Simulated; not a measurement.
## Geometry relaxation of SnSe

System: SnSe (Fm-3m, 2 atoms in the cell).
Method: DFT PBE+D3(BJ), scalar-relativistic, plane waves, PAW, no spin polarisation.

The structure derives from an entry of the Crystallography Open Database. It belongs to a series of runs on one base structure; here: relaxed again at 50 GPa on a finer mesh. Figures and captions count atoms from 1; the log counts them from 0 in places.

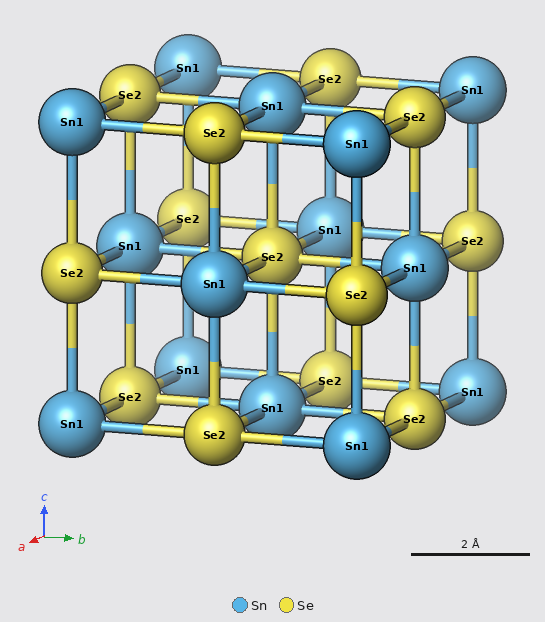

*The starting structure (ball-and-stick view of the cell 4 times as large as that of the calculation, set on its symmetry axes, seen slightly off an axis; atoms are numbered from 1 in the order of the input).*

Near neighbours in the crystal (not all of them lie inside the picture): Sn has 6 Se at 2.62 Å; Se has 6 Sn at 2.62 Å.

### Input
```yaml
crystal:
  lattice:
    - [0.0, 2.6168768636, 2.6168768636]
    - [2.6168768636, 0.0, 2.6168768636]
    - [2.6168768636, 2.6168768636, 0.0]
  atoms:
    - { symbol: Sn, position: [0.0, 0.0, 0.0] }
    - { symbol: Se, position: [0.5, 0.5, 0.5] }
basis:
  ecutwfc: 420
kpoints:
  mp_grid: { grid: [12, 12, 12] }
hamiltonian:
  xc: pbe
  dispersion: d3bj
scf:
  occupations: { method: gaussian, width: 0.01 }
output:
  forces: true
  stress: true
  eigenvalues: true
  write_density: true
  write_potential: true
  elf: true
  volumetric_format: npy
relax:
  adjacent_minimum: "off"
  f_tol: 0.001
  max_steps: 60
  cell: { stress_tol: 0.02, p_target: 50.0 }
```

Machine: 1 thread of AMD EPYC (Zen 3), 189 GiB of memory available, shared host.

Run as:
```bash
dft run input.yaml --threads 1 --pin off --max-ram 3072MiB --backend cpu --events-out ev --progress --plain --runs-dir out
```

### What the program printed
```
Engine: dft, x86_64-unknown-linux-gnu
Pseudopotentials: kind: paw
Pseudopotential: Sn, paw, valence charge 14, recommended cutoff 420 eV (normal), Sn.paw
Pseudopotential: Se, paw, valence charge 16, recommended cutoff 420 eV (normal), Se.paw
Functional definition: PBE
  parameter kappa = 0.804
  parameter beta = 0.06672455060314922
  exchange = pbe_x(kappa = kappa, mu = beta*pi^2/3)
  correlation = pbe_c(beta = beta)
Crystal: 2 atoms, lattice volume = 35.841 Å³
Basis set: ecut = 420 eV, 725 PW (Γ), exchange–correlation on 50×50×50 points (8 copies of the dense FFT grid, shifted against one another)
Bands: 19, of which v1, the nominal top of the filled ones, is band 15 counted from 1 (14 counted from 0)
Symmetry: 48 space group operations
Space group: Fm-3m (ITA 225), of the structure as read, at distance tolerance 3.3e-5 Å
k-points: 72 of 1728
Non-local potential: Sn, projectors of the file, l = 0: 2, l = 1: 2, l = 2: 2, l = 3: 2
Non-local potential: Se, projectors of the file, l = 0: 2, l = 1: 2, l = 2: 3, l = 3: 1
PAW form: soft (Blöchl's): semilocal exchange-correlation on the pseudo side does not see the compensation charge
PAW one-centre angular grid: Sn, 590 points (default); XC on 64 Gauss nodes
PAW one-centre angular grid: Se, 590 points (default); XC on 64 Gauss nodes
Initial density: superposition of atomic densities (neutral atoms: chi_scale 0, normalization atom), corrected by the library's trained network
Initial wavefunctions: pseudopotential atomic-orbital guess
Functional: x = pbe(κ = 0.804, μ = 0.2195149727645171), c = pbe(β = 0.06672455060314922)
SCF iter   1: F=—  HF=-11492.952384 eV  |F-HF|=—  |Δ(HF+E_count)|=         —  Δρ=3.11e-3  dr2=3.49e-3  ethr=1.77e-3  ⟨swp⟩=6.1  Hψ=6961  notcnv=0
preconditioner: auto → none  [insulator: Δε(μ)=0.088 eV  Ē_g=19.205 eV  σ=0.010 eV  W_gap=0.50  n_scr=14 (ndim 8)  ℏωp=27.7 eV  f_vac=0.000  D(μ)=1.57/eV (n_scr^D=14)  ε∞_Penn≈3.1]
SCF iter   2: F=—  HF=-11492.950382 eV  |F-HF|=—  |Δ(HF+E_count)|=   2.00e-3  Δρ=8.07e-4  dr2=8.27e-5  ethr=1.16e-5  ⟨swp⟩=2.4  Hψ=3347  notcnv=0  defer=1
SCF iter   3: F=—  HF=-11492.950367 eV  |F-HF|=—  |Δ(HF+E_count)|=   1.52e-5  Δρ=4.50e-4  dr2=2.12e-5  ethr=2.76e-7  ⟨swp⟩=2.0  Hψ=2714  notcnv=0  defer=1
SCF iter   4: F=—  HF=-11492.950390 eV  |F-HF|=—  |Δ(HF+E_count)|=   2.29e-5  Δρ=7.35e-5  dr2=7.05e-7  ethr=7.05e-8  ⟨swp⟩=3.0  Hψ=2450  notcnv=0  defer=1
iter 5 did not close the SCF: its close was put off for the readings that it lacked (scf_convergence_deferred on its scf_iter line)
SCF iter   5: F=-11492.950391 eV  HF=-11492.950391 eV  |F-HF|=2.21e-8  |Δ(HF+E_count)|=   9.62e-7  Δρ=2.08e-5  dr2=7.94e-8  ethr=2.35e-9  ⟨swp⟩=2.0  Hψ=2087  notcnv=0  defer=1
SCF iter   6: F=-11492.950391 eV  HF=-11492.950391 eV  |F-HF|=6.27e-9  |Δ(HF+E_count)|=   5.27e-8  Δρ=3.91e-6  dr2=2.49e-9  ethr=2.65e-10  ⟨swp⟩=5.8  Hψ=7573  notcnv=0
SCF 1 converged in 6 iterations: F = -11492.950391 eV  dr2 = 2.49e-9
  greatest PAW one-centre occupation: 1.000 electrons in one spin orbital (limit 2), on the Se atom at site 1 (counted from 0), in its partial waves of l = 2
relax step   1: F+E_penalty+E_count = -11492.95039072 eV  Δ(F+E_penalty+E_count) = +0.000e0 eV  max|allowed force component| = 2.178e-30 eV/Å  Δτ_max = 0.0000 Å  P = +49.966 GPa  Ω = 35.841 Å³  (6 SCF iters, dr2 threshold 1.00e-7 eV, accepted)
Crystal: 2 atoms, lattice volume = 35.827 Å³
Initial density: handed on by an earlier stage of this run
Initial wavefunctions: those handed on with the density
iter 1 solved again at ethr=2.65e-10 eV; its pass at ethr=3.10e-3 eV (dr2=7.94e-8 eV) is discarded
SCF iter   1: F=—  HF=-11492.945902 eV  |F-HF|=—  |Δ(HF+E_count)|=         —  Δρ=1.36e-5  dr2=5.47e-8  ethr=2.65e-10  ⟨swp⟩=2.9  Hψ=7765  notcnv=0
preconditioner: auto → none  [insulator: Δε(μ)=0.096 eV  Ē_g=19.211 eV  σ=0.010 eV  W_gap=0.50  n_scr=14 (ndim 8)  ℏωp=27.7 eV  f_vac=0.000  D(μ)=1.57/eV (n_scr^D=14)  ε∞_Penn≈3.1]
SCF iter   2: F=—  HF=-11492.945904 eV  |F-HF|=—  |Δ(HF+E_count)|=   2.07e-6  Δρ=6.25e-6  dr2=8.80e-9  ethr=1.82e-10  ⟨swp⟩=2.1  Hψ=1989  notcnv=0
SCF iter   3: F=-11492.945904 eV  HF=-11492.945904 eV  |F-HF|=2.73e-10  |Δ(HF+E_count)|=   3.36e-9  Δρ=1.85e-6  dr2=1.00e-9  ethr=9.68e-12  ⟨swp⟩=6.8  Hψ=6466  notcnv=0
SCF 2 converged in 3 iterations: F = -11492.945904 eV  dr2 = 1.00e-9
relax step   2: F+E_penalty+E_count = -11492.94590377 eV  Δ(F+E_penalty+E_count) = +4.487e-3 eV  max|allowed force component| = 6.311e-30 eV/Å  Δτ_max = 0.0000 Å  P = +50.062 GPa  Ω = 35.827 Å³  energy of the carried Pulay correction = +7.584e-6 eV  (3 SCF iters, dr2 threshold 2.90e-9 eV, rejected (line search))
Crystal: 2 atoms, lattice volume = 35.836 Å³
iter 1 solved again at ethr=9.75e-11 eV; its pass at ethr=3.10e-3 eV (dr2=2.92e-8 eV) is discarded
SCF iter   1: F=—  HF=-11492.948803 eV  |F-HF|=—  |Δ(HF+E_count)|=         —  Δρ=7.85e-6  dr2=1.90e-8  ethr=9.75e-11  ⟨swp⟩=3.0  Hψ=7804  notcnv=0
preconditioner: auto → none  [insulator: Δε(μ)=0.096 eV  Ē_g=19.209 eV  σ=0.010 eV  W_gap=0.50  n_scr=14 (ndim 8)  ℏωp=27.7 eV  f_vac=0.000  D(μ)=1.57/eV (n_scr^D=14)  ε∞_Penn≈3.1]
SCF iter   2: F=—  HF=-11492.948805 eV  |F-HF|=—  |Δ(HF+E_count)|=   2.08e-6  Δρ=3.83e-6  dr2=3.76e-9  ethr=6.34e-11  ⟨swp⟩=3.0  Hψ=2449  notcnv=0
SCF iter   3: F=—  HF=-11492.948805 eV  |F-HF|=—  |Δ(HF+E_count)|=   1.23e-9  Δρ=9.55e-7  dr2=2.98e-10  ethr=1.25e-11  ⟨swp⟩=2.7  Hψ=2441  notcnv=0
SCF iter   4: F=—  HF=-11492.948805 eV  |F-HF|=—  |Δ(HF+E_count)|=  3.64e-12  Δρ=1.38e-7  dr2=9.48e-12  ethr=1.00e-12  ⟨swp⟩=2.0  Hψ=2086  notcnv=0
SCF iter   5: F=-11492.948805 eV  HF=-11492.948805 eV  |F-HF|=1.82e-12  |Δ(HF+E_count)|=  5.46e-12  Δρ=5.61e-8  dr2=4.14e-13  ethr=1.00e-12  ⟨swp⟩=5.2  Hψ=5340  notcnv=0
SCF 3 converged in 5 iterations: F = -11492.948805 eV  dr2 = 4.14e-13
relax step   3: F+E_penalty+E_count = -11492.94880544 eV  Δ(F+E_penalty+E_count) = +1.585e-3 eV  max|allowed force component| = 8.115e-31 eV/Å  Δτ_max = 0.0000 Å  P = +50.000 GPa  Ω = 35.836 Å³  energy of the carried Pulay correction = +2.681e-6 eV  (5 SCF iters, accepted)
Initial wavefunctions: pseudopotential atomic-orbital guess (no wavefunctions were taken with the density)
iter 1 solved again at ethr=1.70e-7 eV; its pass at ethr=3.10e-3 eV (dr2=5.11e-5 eV) is discarded
SCF iter   1: F=—  HF=-11492.948801 eV  |F-HF|=—  |Δ(HF+E_count)|=         —  Δρ=5.13e-7  dr2=3.94e-11  ethr=1.70e-7  ⟨swp⟩=2.8  Hψ=10175  notcnv=0
eigensolver tolerance schedule: the retry pair's looser diagonalisation over-reported the residual by 1297921.71 of it (diagonalisation noise at an unbounded share of the residual, at the tolerance the schedule requests for it); recorded, not acted on — ethr = c·dr2/N_el stays at c = 1.0e-1
SCF iter   2: F=—  HF=-11492.948805 eV  |F-HF|=—  |Δ(HF+E_count)|=   4.60e-6  Δρ=3.68e-7  dr2=2.77e-11  ethr=1.00e-12  ⟨swp⟩=3.6  Hψ=3560  notcnv=0
SCF iter   3: F=—  HF=-11492.948805 eV  |F-HF|=—  |Δ(HF+E_count)|=  1.64e-11  Δρ=2.03e-7  dr2=7.52e-12  ethr=1.00e-12  ⟨swp⟩=1.0  Hψ=1368  notcnv=0
SCF iter   4: F=-11492.948805 eV  HF=-11492.948805 eV  |F-HF|=1.82e-12  |Δ(HF+E_count)|=  1.82e-12  Δρ=8.49e-8  dr2=1.08e-12  ethr=1.00e-12  ⟨swp⟩=4.1  Hψ=5523  notcnv=0
SCF 4 converged in 4 iterations: F = -11492.948805 eV  dr2 = 1.08e-12
relax step   4: F+E_penalty+E_count = -11492.94880544 eV  Δ(F+E_penalty+E_count) = +1.819e-12 eV  max|allowed force component| = 4.339e-30 eV/Å  Δτ_max = 0.0000 Å  P = +50.000 GPa  Ω = 35.836 Å³  stress off target by 9.39e-6 GPa  SCF on the basis re-selected at this cell (its energy is not comparable with the rows above)  (4 SCF iters)
```

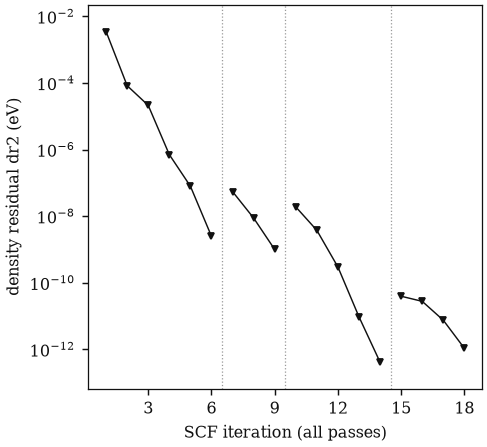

*Convergence of the self-consistent field: density residual dr2 against the SCF iteration. The dotted lines part the SCF passes of the relaxation: geometry steps, rejected trials and re-solves on a re-selected basis.*

The passes take 6, 3, 5 and 4 iterations.

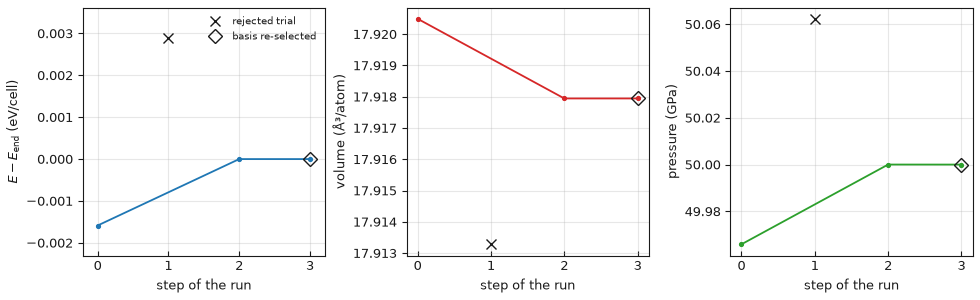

*Progress of the relaxation, step by step (the first geometry is step 0 here and step 1 in the log).*

The atoms keep their places (all moves are under 0.005 Å). The cell doesn't change. The space group stays Fm-3m (No. 225). After 2 geometry steps the energy has risen by 1.6 meV per cell of the calculation. With the target pressure of 50 GPa, the enthalpy E + pV changes by next to nothing (0.0 meV per cell of the calculation). All forces vanish by symmetry, so only the cell relaxes. Pressure: 49.97 GPa at the start and 50.00 GPa at the end. The line search rejected the trial step at point 1 (counted from 0) and went back. A last SCF at the same geometry on a re-selected plane-wave basis shifts the energy by next to nothing (0.0 meV per cell of the calculation).

```
basis re-selected at this cell: Δ(F+E_penalty+E_count) = +1.819e-12 eV, ΔP = -0.000 GPa vs the last step (what re-selecting the basis moved, of the pressure what is left beyond the Pulay correction that the steps carried, after the strain that the cell walked since its last selection, with what the two solves' SCF thresholds leave and, on support functions, any second-order correction that the steps lacked; it is no measure of the basis error at this ecutwfc). This SCF's stress stands 9.39e-6 GPa from its target on what of the cell is left free (relax.cell.stress_tol is 2.00e-2 GPa) and its largest allowed force component is 4.34e-30 eV/Å (relax.f_tol is 1.00e-3 eV/Å): within both
SCF converged after 4 iterations
Free energy (F): -11492.948805 eV
Harris-Foulkes:  -11492.948805 eV  (|F-HF|=1.82e-12)
Internal energy: -11492.948727 eV  (E = F + TS)
E sigma→0 (E₀):  -11492.948766 eV
Entropy (-TS):   -0.000078 eV (-0.039 meV/atom)
Fermi energy:    17.060019 eV
--- Per-component energies (eV) ---
  E_band       = -285.254739
  E_kinetic    = 319.281699
  E_local      = -2602.159554  (includes V_loc(G=0)·N_el)
  E_nonlocal   = -627.314283
  E_hartree    = 1480.663404
  E_xc         = -494.102182
  E_vxc        = -203.798705  (∫ρ·V_xc dr)
  E_paw        = -6045.630672  (= ΣΔE_a)
  E_vpaw       = -132.590086  (= ΣTr[D̂ρ^β])
  E_aug_tail   = -0.000567  (compensation charges beyond the density's cutoff)
  E_ewald      = -3522.602977
  E_disp       = -1.083595  (pairwise vdW)
  E_smearing   = -0.000078  (= −TS)
  E_closure    = 0.000000  (closes the sum)
  Σ components = -11492.948805   (vs F -11492.948805, Δ=0.00e0)
--- Forces (eV/Å), atoms counted from 1 ---
  atom   1  Sn    -0.00000000     0.00000000     0.00000000
  atom   2  Se    -0.00000000     0.00000000    -0.00000000
  max |Σ_I F_I| component: 1.13e-29 eV/Å
--- Stress (GPa, compression-positive) ---
       50.000009       0.000000       0.000000
        0.000000      50.000009       0.000000
        0.000000       0.000000      50.000009
  P = ⅓ Tr σ = 50.0000 GPa (500.000 kbar)
--- Band table (eV; the first three rows and the last of 72) ---
  k-point 0: bands = ["-32.3846", "-32.3846", "-32.3770", "-32.3770", "-32.3770", "-5.4328", "-5.4328", "-5.4047", "-5.4047", "-5.4047", "-1.0169", "13.0257", "13.0257", "13.0257", "13.5522", "21.8350", "21.8350", "21.8350", "22.6172"]
  k-point 1: bands = ["-32.3846", "-32.3846", "-32.3769", "-32.3769", "-32.3769", "-5.4357", "-5.4357", "-5.4046", "-5.4013", "-5.4013", "-0.9227", "11.6579", "13.0406", "13.0406", "14.7759", "21.0353", "21.5177", "21.5177", "22.3534"]
  k-point 2: bands = ["-32.3845", "-32.3845", "-32.3768", "-32.3768", "-32.3768", "-5.4453", "-5.4453", "-5.4045", "-5.3903", "-5.3903", "-0.6456", "10.0341", "13.0898", "13.0898", "15.8834", "20.1828", "20.3365", "20.3365", "22.4963"]
  k-point 71: bands = ["-32.3847", "-32.3840", "-32.3764", "-32.3764", "-32.3755", "-5.6086", "-5.4405", "-5.3825", "-5.3825", "-5.3114", "2.2111", "7.8655", "8.8153", "8.8153", "16.2127", "18.4861", "21.4518", "21.4518", "26.3833"]
--- Relaxed structure (3 steps of the walk, 2 accepted, 1 SCFs on fresh bases) ---
  F+E_penalty+E_count = -11492.94880544 eV   max|allowed force component| = 4.339e-30 eV/Å   (the final SCF, on the basis selected at the relaxed cell)
  cell:  # Å, volume = 35.8359 Å³
    - [2.5476860164477963e-35, 2.6167529751648146, 2.6167529751648146]
    - [2.6167529751648146, 5.095372032895589e-34, 2.6167529751648146]
    - [2.6167529751648146, 2.6167529751648146, 1.2738430082238977e-34]
  atoms:
    - { symbol: Sn, position: [-4.303316217063615e-49, 4.303316217063615e-49, 5.719597503692147e-49] }
    - { symbol: Se, position: [0.5, 0.5, 0.5] }
```

### Trajectory as extended XYZ (Å, eV, eV/Å), 4 frames, from step=1 to step=4
```
2
Lattice="0.0000 2.6169 2.6169 2.6169 0.0000 2.6169 2.6169 2.6169 0.0000" Properties=species:S:1:pos:R:3:forces:R:3 step=1 energy=-11492.95039 pressure_GPa=49.97
Sn    0.0000    0.0000    0.0000    0.0000   0.0000   0.0000
Se    2.6169    2.6169    2.6169    0.0000   0.0000   0.0000
2
Lattice="0.0000 2.6165 2.6165 2.6165 0.0000 2.6165 2.6165 2.6165 0.0000" Properties=species:S:1:pos:R:3:forces:R:3 step=2 energy=-11492.94590 pressure_GPa=50.06 accepted=F
Sn    0.0000    0.0000    0.0000    0.0000   0.0000   0.0000
Se    2.6165    2.6165    2.6165    0.0000   0.0000   0.0000
2
Lattice="0.0000 2.6168 2.6168 2.6168 0.0000 2.6168 2.6168 2.6168 0.0000" Properties=species:S:1:pos:R:3:forces:R:3 step=3 energy=-11492.94880 pressure_GPa=50.00
Sn    0.0000    0.0000    0.0000    0.0000   0.0000   0.0000
Se    2.6168    2.6168    2.6168    0.0000   0.0000   0.0000
2
Lattice="0.0000 2.6168 2.6168 2.6168 0.0000 2.6168 2.6168 2.6168 0.0000" Properties=species:S:1:pos:R:3:forces:R:3 step=4 energy=-11492.94880 pressure_GPa=50.00
Sn    0.0000    0.0000    0.0000    0.0000   0.0000   0.0000
Se    2.6168    2.6168    2.6168    0.0000   0.0000   0.0000
```

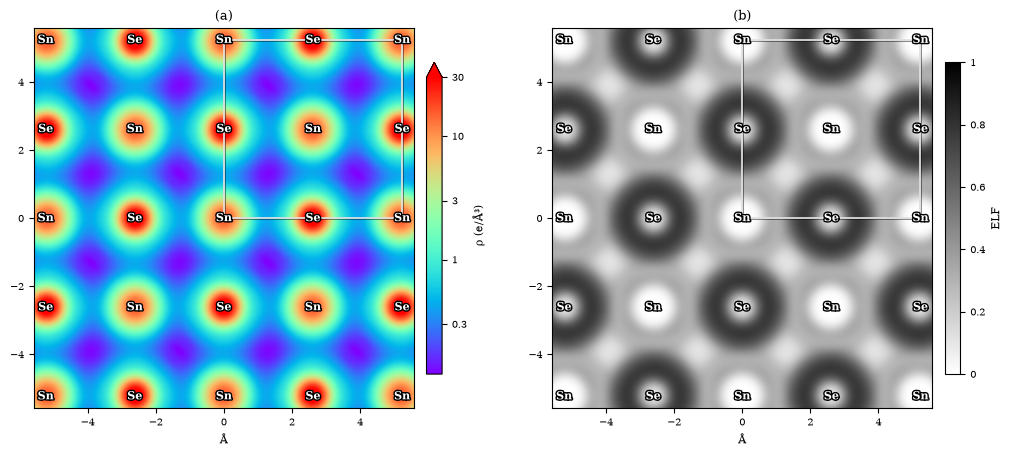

*(a) valence electron density; (b) electron localisation function on the (100) plane of the conventional cell.*

Atoms in the plane: Sn and Se. Sn–Se (2.62 Å): ρ at the midpoint is about 0.43 e/Å³; the ELF is about 0.50 at the midpoint. Away from the nuclei the density in this plane falls to 0.12 e/Å³ at its lowest. The plotted fields are those of the smooth pseudo-waves, so they aren't physical inside the PAW spheres.

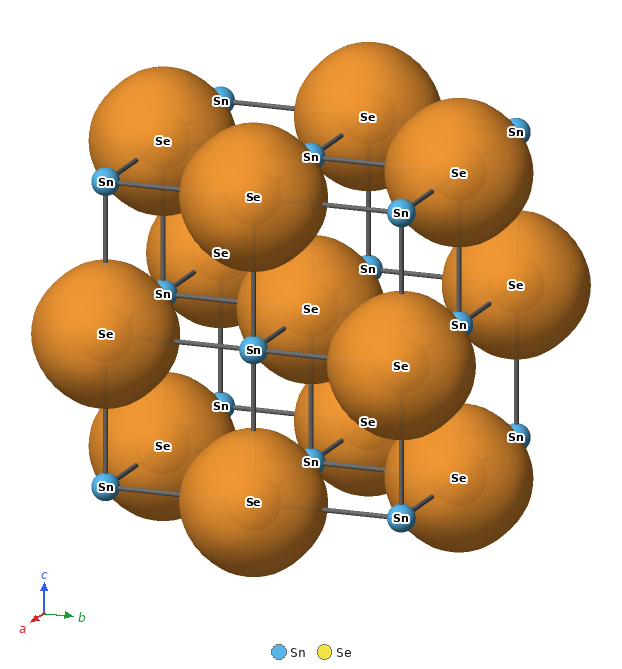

*Isosurface of the electron localisation function at 0.55 (orange), seen slightly off an axis. Core shells and regions of very low density are left out. Sticks mark near contacts. The outline is the cell set on symmetry axes.*

Values along some short contacts: Sn–Se (2.62 Å): the ELF is about 0.50 at the midpoint.

### Summary

```csv
quantity,value
outcome,converged
space group (tolerance 0.01 Å),Fm-3m (225)
electrons treated,30
free energy,−11492.9488 eV
Fermi energy,17.060 eV
gap on the k-point mesh,none (metallic)
pressure,50.00 GPa
final volume,35.84 Å³
largest force (length of the vector) at the end,under 0.001 eV/Å
final cell,"a = 3.701 Å, b = 3.701 Å, c = 3.701 Å, α = 60.00°, β = 60.00°, γ = 60.00°"
wall time,26 s
peak memory,0.38 GiB
```

### Remarks

The cell was relaxed to the target pressure of the input; what is minimised is then the enthalpy E + pV.
